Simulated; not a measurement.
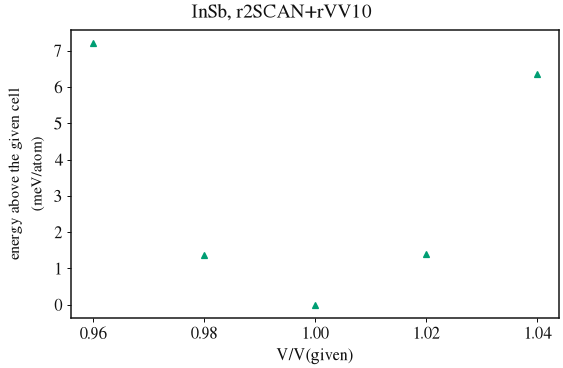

Plotted: energy above the given cell against V/V(given) for InSb, space group Pmmn (No. 59).

The given structure:
```
In Sb
1.0
     5.72715    0.00000    0.00000
     0.00000    5.74459    0.00000
     0.00000    0.00000    3.29731
In Sb
2 2
Cartesian
  0.0000 0.0000 0.0174
  2.8636 2.8723 -0.0174
  2.8636 0.0000 2.3985
  0.0000 2.8723 0.8988
```

Calculation: plane-wave density functional theory, PAW datasets, Gaussian smearing 0.05 eV: equation of state, the given zero-pressure cell scaled in volume with shape and atoms relaxed (as far as symmetry leaves them free). Level: r2SCAN with rVV10, no spin polarisation. The state reached is without moments.

exact exchange fraction 0; fraction rule fixed; exchange screening 0 1/Å; wave cutoff 500 eV; k mesh 4×4×8.

V(given) is 27.12 Å³/atom.

From this curve and the settings, what does the calculation give for the pressure at the same points?

The pressure falls from 2.37 GPa at V/V(given) 0.96 to −1.89 GPa at 1.04, and changes sign near 1.00.

```csv
V/V(given),pressure (GPa)
0.96,2.37
0.98,1.10
1.00,0.00
1.02,-1.01
1.04,-1.89
```

Keep in mind: no spin-orbit coupling, which matters for these elements.

Cost: 5 of the runs behind this (inputs of 4 atoms) needed 18 to 75 s of wall time each (median 35 s), on 4 threads of Arm Neoverse V1. Launch command: `dft run input.yaml --threads 4 --pin off --max-ram 8192MiB --backend cpu --events-out ev --progress --plain --runs-dir out`. The hosts were shared, so the times are rough. The program was a development build.
